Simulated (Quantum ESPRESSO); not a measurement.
Single-point calculation of Al2O3 (part 1 of 3)

The run: single-point calculation of Al2O3 (10 atoms in the cell). Method and program: Kohn-Sham DFT of a periodic cell, PBE, SSSP 1.3 efficiency PBE, no spin polarisation (Quantum ESPRESSO 7.5).

The structure derives from a Materials Project entry. The volume is scaled by 1.02.

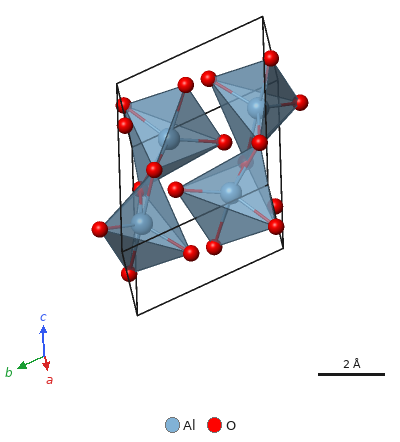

*The structure as given in the input (polyhedral view of the cell of the calculation, seen at an oblique angle; polyhedra are completed across the faces of the cell).*

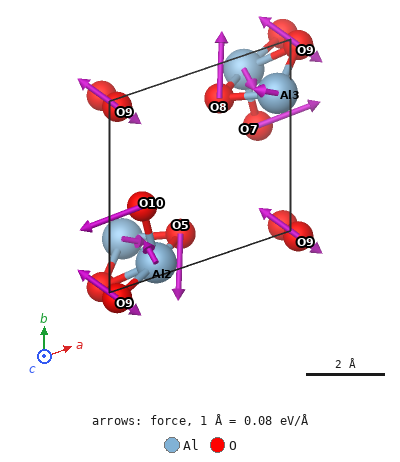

*Forces on the atoms as pink arrows (ball-and-stick view of the cell of the calculation, along the c axis; atoms are numbered from 1 in the order of the input).*

The largest act on O5, O7, O8, O10 (0.14 eV/Å); O6, O9 (0.10 eV/Å); all 4 Al atoms (0.06 eV/Å). The geometry is not a stationary point of this energy.

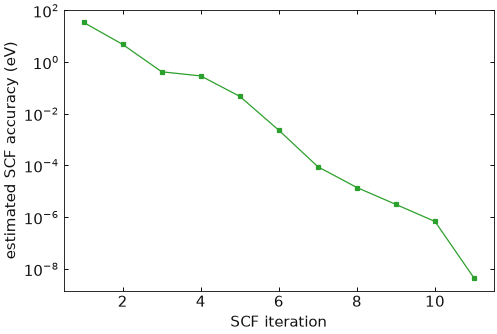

*Convergence of the self-consistent field: estimated SCF accuracy against the iteration.*

The field takes 11 iterations in all.

The input and output of the run follow.

The input
```
&CONTROL
  calculation = 'scf'
  prefix = 'pwscf'
  outdir = './tmp'
  pseudo_dir = './pseudo'
  tprnfor = .true.
  tstress = .true.
  disk_io = 'nowf'
/
&SYSTEM
  ibrav = 0
  nat = 10
  ntyp = 2
  ecutwfc = 55
  ecutrho = 440
  nbnd = 33
  occupations = 'smearing'
  smearing = 'fd'
  degauss = 0.00367493
/
&ELECTRONS
  conv_thr = 2d-09
  electron_maxstep = 120
  mixing_beta = 0.5
/
ATOMIC_SPECIES
Al    26.9815 Al.pbe-n-kjpaw_psl.1.0.0.UPF
O     15.9990 O.pbe-n-kjpaw_psl.0.1.UPF
CELL_PARAMETERS angstrom
   4.4628388162   -2.8889028087    0.0000000000
   4.4628388162    2.8889028087    0.0000000000
  -2.2030465897    0.0000000000    4.6887041982
ATOMIC_POSITIONS crystal
Al     0.7420240000    0.9272510000    0.4189570000
Al     0.2579760000    0.0727490000    0.5810430000
Al     0.9272510000    0.7420240000    0.9189570000
Al     0.0727490000    0.2579760000    0.0810430000
O      0.3926860000    0.1806220000    0.3549530000
O      0.9573580000    0.0426420000    0.2500000000
O      0.8193780000    0.6073140000    0.1450470000
O      0.6073140000    0.8193780000    0.6450470000
O      0.0426420000    0.9573580000    0.7500000000
O      0.1806220000    0.3926860000    0.8549530000
K_POINTS automatic
6 6 6 0 0 0
```

Launch command:
```bash
OMP_NUM_THREADS=1 mpirun -n 2 pw.x -nk 2 -in pw.in > pw.out
```

The program's output
```
This program is part of the open-source Quantum ESPRESSO suite
     for quantum simulation of materials; please cite
         "P. Giannozzi et al., J. Phys.:Condens. Matter 21 395502 (2009);
         "P. Giannozzi et al., J. Phys.:Condens. Matter 29 465901 (2017);
         "P. Giannozzi et al., J. Chem. Phys. 152 154105 (2020);
          URL
     in publications or presentations arising from this work. More details at

     file Al.pbe-n-kjpaw_psl.1.0.0.UPF: wavefunction(s)  3S 3P renormalized
     file O.pbe-n-kjpaw_psl.0.1.UPF: wavefunction(s)  2P renormalized
     Message from routine setup:
     using ibrav=0 with symmetry is DISCOURAGED, use correct ibrav instead

     K-points division:     npool     =       2
     Subspace diagonalization in iterative solution of the eigenvalue problem:
     a serial algorithm will be used

     G-vector sticks info
     --------------------
     sticks:   dense  smooth     PW     G-vecs:    dense   smooth      PW
     Sum        3229    1611    471               127223    45003    7219

     Using Slab Decomposition

     bravais-lattice index     =            0
     lattice parameter (alat)  =      10.0463  a.u.
     unit-cell volume          =     815.8749 (a.u.)^3
     number of atoms/cell      =           10
     number of atomic types    =            2
     number of electrons       =        48.00
     number of Kohn-Sham states=           33
     kinetic-energy cutoff     =      55.0000  Ry
     charge density cutoff     =     440.0000  Ry
     scf convergence threshold =      2.0E-09
     mixing beta               =       0.5000
     number of iterations used =            8  plain     mixing
     Exchange-correlation= SLA  PW   PBX  PBC
                           (   1   4   3   4   0   0   0)

     celldm(1)=  10.046288  celldm(2)=   0.000000  celldm(3)=   0.000000
     celldm(4)=   0.000000  celldm(5)=   0.000000  celldm(6)=   0.000000

     crystal axes: (cart. coord. in units of alat)
               a(1) = (   0.839469  -0.543408   0.000000 )
               a(2) = (   0.839469   0.543408   0.000000 )
               a(3) = (  -0.414397   0.000000   0.881954 )

     reciprocal axes: (cart. coord. in units 2 pi/alat)
               b(1) = (  0.595615 -0.920119  0.279857 )
               b(2) = (  0.595615  0.920119  0.279857 )
               b(3) = ( -0.000000  0.000000  1.133846 )

     PseudoPot. # 1 for Al read from file:
     Al.pbe-n-kjpaw_psl.1.0.0.UPF
     Pseudo is Projector augmented-wave + core cor, Zval =  3.0
     Generated using "atomic" code by A. Dal Corso  v.5.1
     Shape of augmentation charge: PSQ
     Using radial grid of 1135 points,  6 beta functions with:
                l(1) =   0
                l(2) =   0
                l(3) =   1
                l(4) =   1
                l(5) =   2
                l(6) =   2
     Q(r) pseudized with 0 coefficients

     PseudoPot. # 2 for O  read from file:
     O.pbe-n-kjpaw_psl.0.1.UPF
     Pseudo is Projector augmented-wave + core cor, Zval =  6.0
     Generated using "atomic" code by A. Dal Corso  v.5.0.99 svn rev. 10869
     Shape of augmentation charge: BESSEL
     Using radial grid of 1095 points,  4 beta functions with:
                l(1) =   0
                l(2) =   0
                l(3) =   1
                l(4) =   1
     Q(r) pseudized with 0 coefficients

     atomic species   valence    mass     pseudopotential
     Al                3.00    26.98150     Al( 1.00)
     O                 6.00    15.99900     O ( 1.00)

      4 Sym. Ops., with inversion, found ( 2 have fractional translation)

   Cartesian axes

     site n.     atom                  positions (alat units)
         1        Al     tau(   1) = (   1.2276893   0.1006539   0.3695009  )
         2        Al     tau(   2) = (   0.0368506  -0.1006539   0.5124534  )
         3        Al     tau(   3) = (   1.0204906  -0.1006539   0.8104781  )
         4        Al     tau(   4) = (   0.2440493   0.1006539   0.0714762  )
         5        O      tau(   5) = (   0.3341825  -0.1152373   0.3130523  )
         6        O      tau(   6) = (   0.7358693  -0.4970642   0.2204886  )
         7        O      tau(   7) = (   1.1375560  -0.1152373   0.1279248  )
         8        O      tau(   8) = (   0.9303574   0.1152373   0.5689020  )
         9        O      tau(   9) = (   0.5286706   0.4970642   0.6614657  )
        10        O      tau(  10) = (   0.1269838   0.1152373   0.7540295  )

     number of k points=    68  Fermi-Dirac smearing, width (Ry)=  0.0037
                       cart. coord. in units 2pi/alat
        k(    1) = (   0.0000000   0.0000000   0.0000000), wk =   0.0092593
        k(    2) = (   0.0000000   0.0000000   0.1889743), wk =   0.0185185
        k(    3) = (   0.0000000   0.0000000   0.3779485), wk =   0.0185185
        k(    4) = (   0.0000000   0.0000000  -0.5669228), wk =   0.0092593
        k(    5) = (   0.0992691   0.1533531   0.0466429), wk =   0.0370370
        k(    6) = (   0.0992691   0.1533531   0.2356171), wk =   0.0370370
        k(    7) = (   0.0992691   0.1533531   0.4245914), wk =   0.0370370
        k(    8) = (   0.0992691   0.1533531  -0.5202799), wk =   0.0370370
        k(    9) = (   0.0992691   0.1533531  -0.3313057), wk =   0.0370370
        k(   10) = (   0.0992691   0.1533531  -0.1423314), wk =   0.0370370
        k(   11) = (   0.1985383   0.3067062   0.0932857), wk =   0.0370370
        k(   12) = (   0.1985383   0.3067062   0.2822600), wk =   0.0370370
        k(   13) = (   0.1985383   0.3067062   0.4712342), wk =   0.0370370
        k(   14) = (   0.1985383   0.3067062  -0.4736371), wk =   0.0370370
        k(   15) = (   0.1985383   0.3067062  -0.2846628), wk =   0.0370370
        k(   16) = (   0.1985383   0.3067062  -0.0956885), wk =   0.0370370
        k(   17) = (  -0.2978074  -0.4600593  -0.1399286), wk =   0.0185185
        k(   18) = (  -0.2978074  -0.4600593   0.0490457), wk =   0.0370370
        k(   19) = (  -0.2978074  -0.4600593   0.2380200), wk =   0.0370370
        k(   20) = (  -0.2978074  -0.4600593  -0.7068514), wk =   0.0185185
        k(   21) = (   0.1985383  -0.0000000   0.0932857), wk =   0.0185185
        k(   22) = (   0.1985383  -0.0000000   0.2822600), wk =   0.0185185
        k(   23) = (   0.1985383  -0.0000000   0.4712342), wk =   0.0185185
        k(   24) = (   0.1985383  -0.0000000  -0.4736371), wk =   0.0185185
        k(   25) = (   0.1985383  -0.0000000  -0.2846628), wk =   0.0185185
        k(   26) = (   0.1985383  -0.0000000  -0.0956885), wk =   0.0185185
        k(   27) = (   0.2978074   0.1533531   0.1399286), wk =   0.0370370
        k(   28) = (   0.2978074   0.1533531   0.3289028), wk =   0.0370370
        k(   29) = (   0.2978074   0.1533531   0.5178771), wk =   0.0370370
        k(   30) = (   0.2978074   0.1533531  -0.4269942), wk =   0.0370370
        k(   31) = (   0.2978074   0.1533531  -0.2380200), wk =   0.0370370
        k(   32) = (   0.2978074   0.1533531  -0.0490457), wk =   0.0370370
        k(   33) = (  -0.1985383  -0.6134124  -0.0932857), wk =   0.0370370
        k(   34) = (  -0.1985383  -0.6134124   0.0956885), wk =   0.0370370
        k(   35) = (  -0.1985383  -0.6134124   0.2846628), wk =   0.0370370
        k(   36) = (  -0.1985383  -0.6134124  -0.6602085), wk =   0.0370370
        k(   37) = (  -0.1985383  -0.6134124  -0.4712342), wk =   0.0370370
        k(   38) = (  -0.1985383  -0.6134124  -0.2822600), wk =   0.0370370
        k(   39) = (  -0.0992691  -0.4600593  -0.0466429), wk =   0.0370370
        k(   40) = (  -0.0992691  -0.4600593   0.1423314), wk =   0.0370370
        k(   41) = (  -0.0992691  -0.4600593   0.3313057), wk =   0.0370370
        k(   42) = (  -0.0992691  -0.4600593  -0.6135656), wk =   0.0370370
        k(   43) = (  -0.0992691  -0.4600593  -0.4245914), wk =   0.0370370
        k(   44) = (  -0.0992691  -0.4600593  -0.2356171), wk =   0.0370370
        k(   45) = (   0.0000000  -0.3067062   0.0000000), wk =   0.0185185
        k(   46) = (   0.0000000  -0.3067062   0.1889743), wk =   0.0370370
        k(   47) = (   0.0000000  -0.3067062   0.3779485), wk =   0.0370370
        k(   48) = (   0.0000000  -0.3067062  -0.5669228), wk =   0.0185185
        k(   49) = (   0.3970766  -0.0000000   0.1865714), wk =   0.0185185
        k(   50) = (   0.3970766  -0.0000000   0.3755457), wk =   0.0185185
        k(   51) = (   0.3970766  -0.0000000   0.5645200), wk =   0.0185185
        k(   52) = (   0.3970766  -0.0000000  -0.3803514), wk =   0.0185185
        k(   53) = (   0.3970766  -0.0000000  -0.1913771), wk =   0.0185185
        k(   54) = (   0.3970766  -0.0000000  -0.0024028), wk =   0.0185185
        k(   55) = (  -0.0992691  -0.7667655  -0.0466429), wk =   0.0370370
        k(   56) = (  -0.0992691  -0.7667655   0.1423314), wk =   0.0370370
        k(   57) = (  -0.0992691  -0.7667655   0.3313057), wk =   0.0370370
        k(   58) = (  -0.0992691  -0.7667655  -0.6135656), wk =   0.0370370
        k(   59) = (  -0.0992691  -0.7667655  -0.4245914), wk =   0.0370370
        k(   60) = (  -0.0992691  -0.7667655  -0.2356171), wk =   0.0370370
        k(   61) = (  -0.0000000  -0.6134124  -0.0000000), wk =   0.0185185
        k(   62) = (  -0.0000000  -0.6134124   0.1889743), wk =   0.0370370
        k(   63) = (  -0.0000000  -0.6134124   0.3779485), wk =   0.0370370
        k(   64) = (  -0.0000000  -0.6134124  -0.5669228), wk =   0.0185185
        k(   65) = (  -0.5956149   0.0000000  -0.2798571), wk =   0.0092593
        k(   66) = (  -0.5956149   0.0000000  -0.0908829), wk =   0.0185185
        k(   67) = (  -0.5956149   0.0000000   0.0980914), wk =   0.0185185
        k(   68) = (  -0.5956149   0.0000000  -0.8467799), wk =   0.0092593

     Dense  grid:   127223 G-vectors     FFT dimensions: (  72,  72,  72)

     Smooth grid:    45003 G-vectors     FFT dimensions: (  48,  48,  48)

     Initial potential from superposition of free atoms

     starting charge      47.9908, renormalised to      48.0000
     Starting wfcs are   40 randomized atomic wfcs
     Checking if some PAW data can be deallocated...

     Self-consistent Calculation

     iteration #  1     ecut=    55.00 Ry     beta= 0.50
     Davidson diagonalization with overlap
     ethr =  1.00E-02,  avg # of iterations =  4.1

     total energy              =    -408.44840024 Ry
     estimated scf accuracy    <       2.50260283 Ry

     iteration #  2     ecut=    55.00 Ry     beta= 0.50
     Davidson diagonalization with overlap
     ethr =  5.21E-03,  avg # of iterations =  2.0

     total energy              =    -409.22258769 Ry
     estimated scf accuracy    <       0.35640282 Ry

     iteration #  3     ecut=    55.00 Ry     beta= 0.50
     Davidson diagonalization with overlap
     ethr =  7.43E-04,  avg # of iterations =  2.4

     total energy              =    -409.25847867 Ry
     estimated scf accuracy    <       0.03060144 Ry

     iteration #  4     ecut=    55.00 Ry     beta= 0.50
     Davidson diagonalization with overlap
     ethr =  6.38E-05,  avg # of iterations =  9.2

     total energy              =    -409.26582901 Ry
     estimated scf accuracy    <       0.02157889 Ry

     iteration #  5     ecut=    55.00 Ry     beta= 0.50
     Davidson diagonalization with overlap
     ethr =  4.50E-05,  avg # of iterations =  1.8

     total energy              =    -409.26606345 Ry
     estimated scf accuracy    <       0.00346117 Ry

     iteration #  6     ecut=    55.00 Ry     beta= 0.50
     Davidson diagonalization with overlap
     ethr =  7.21E-06,  avg # of iterations =  4.8

     total energy              =    -409.26656372 Ry
     estimated scf accuracy    <       0.00016958 Ry

     iteration #  7     ecut=    55.00 Ry     beta= 0.50
     Davidson diagonalization with overlap
     c_bands:  1 eigenvalues not converged
     ethr =  3.53E-07,  avg # of iterations =  5.5

     total energy              =    -409.26662632 Ry
     estimated scf accuracy    <       0.00000651 Ry

     iteration #  8     ecut=    55.00 Ry     beta= 0.50
     Davidson diagonalization with overlap
     ethr =  1.36E-08,  avg # of iterations =  2.9

     total energy              =    -409.26662799 Ry
     estimated scf accuracy    <       0.00000104 Ry

     iteration #  9     ecut=    55.00 Ry     beta= 0.50
     Davidson diagonalization with overlap
     ethr =  2.17E-09,  avg # of iterations =  1.9

     total energy              =    -409.26662807 Ry
     estimated scf accuracy    <       0.00000023 Ry

     iteration # 10     ecut=    55.00 Ry     beta= 0.50
     Davidson diagonalization with overlap
     ethr =  4.75E-10,  avg # of iterations =  2.0

     total energy              =    -409.26662807 Ry
     estimated scf accuracy    <       0.00000005 Ry
```

Timing: the PBE single point behind this (10 atoms in its input) took 2.8 min on 2 MPI ranks of Arm Neoverse V1. The host was shared with other jobs, which can slow a run.
